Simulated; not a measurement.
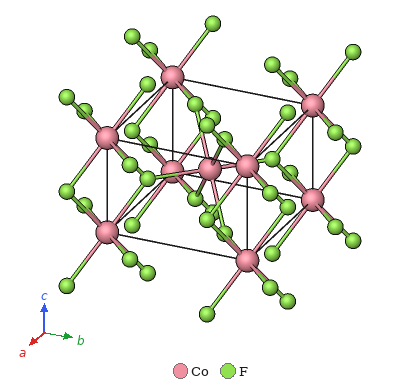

CoF2, space group P4_2/mnm (No. 136), a = 4.696 Å, b = 4.696 Å, c = 3.179 Å, α = 90.00°, β = 90.00°, γ = 90.00°

```csv
site,Wyckoff,x,y,z
Co,2a,0.0000,0.0000,0.0000
F,4f,0.3034,0.3034,0.0000
```

The structure is a calculation's input; it may be strained or unrelaxed.

Q: Compute the Voronoi cell of each site (no radii): faces and volume.

A:
| site | faces above 1 % of the sphere | volume (Å³) | solid angle by neighbour (%) |
| --- | --- | --- | --- |
| Co | 6 | 8.69 | F 100 |
| F | 14 | 13.18 | Co 50 F 50 |

Weighted by multiplicity the volumes add up to the cell volume, 70.1 Å³.

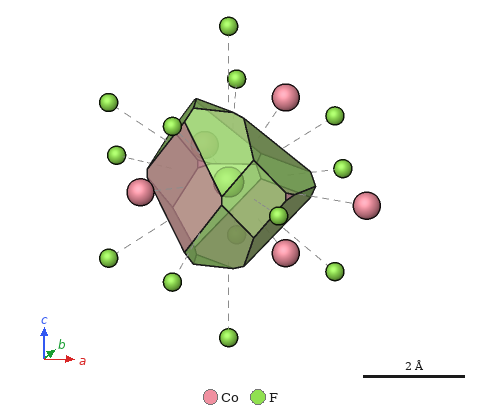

The computed Voronoi cell of F, with the neighbours that bound it.

Timing: the run behind this (6 atoms in its input) needed 28 s of wall time on 2 threads (processor not recorded). The program was a development build.
